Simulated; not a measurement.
System: HfTe3, space group P2_1/m (No. 11), 8 atoms in the cell.

```
Hf Te
1.0
     5.94675    0.00000    0.00000
     0.00000    3.98451    0.00000
    -1.41911    0.00000   10.32160
Hf Te
2 6
Direct
  0.71275 0.25000 0.84097
  0.28725 0.75000 0.15903
  0.09764 0.25000 0.32667
  0.90236 0.75000 0.67333
  0.23738 0.25000 0.95047
  0.76262 0.75000 0.04953
  0.56135 0.25000 0.32003
  0.43865 0.75000 0.67997
```

PBEsol, built-in PAW, no spin polarisation, no spin-orbit coupling, 5×7×3 k mesh, 420 eV cutoff, Fermi-Dirac smearing of 0.05 eV.

What will the band structure look like? The path is Γ–Y–H–C–E–M1–A–X–H1|M–D–Z|Y–D.

A metal: bands cross the Fermi level along this path. The last band that the electron count would fill rises to 0.16 eV above the Fermi level at Γ, leaving holes there, and the next band dips to 0.31 eV below it between C and E, holding electrons: an overlap of 0.46 eV. At H the nearest levels lie 0.16 eV below and 0.71 eV above the Fermi level.

Spin-orbit coupling is left out, which matters for Hf and Te. The bands overlap only a little at an even electron count, and semilocal functionals can close small gaps, so the real material need not be a metal. The PAW data sets were made with another functional. The cell is a database's computed one. Bands are joined in order of energy, so crossings between the computed points show as kinks or gaps. In reduced coordinates of the cell that was run, Y is (0, 0, 0.5), H is (−0.47, 0, 0.612), C is (−0.5, 0, 0.5), E is (−0.5, 0.5, 0.5), M1 is (−0.53, 0.5, 0.388), A is (−0.5, 0.5, 0), X is (−0.5, 0, 0), H1 is (−0.53, 0, 0.388), M is (−0.47, 0.5, 0.612), D is (0, 0.5, 0.5) and Z is (0, 0.5, 0).

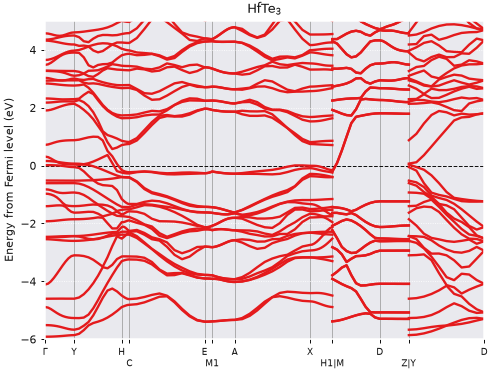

Band structure. Energies are counted from the Fermi level.

Time and hardware: the PBEsol band structure behind this (8 atoms in its input) needed 45 s on 4 threads of Arm Neoverse V2, with a peak memory of 1.8 GiB. Command: `dft run input.yaml --threads 4 --pin off --max-ram 11264MiB --backend cpu --events-out ev --progress --plain --runs-dir out`. The host was shared with other jobs. The program was a development build.
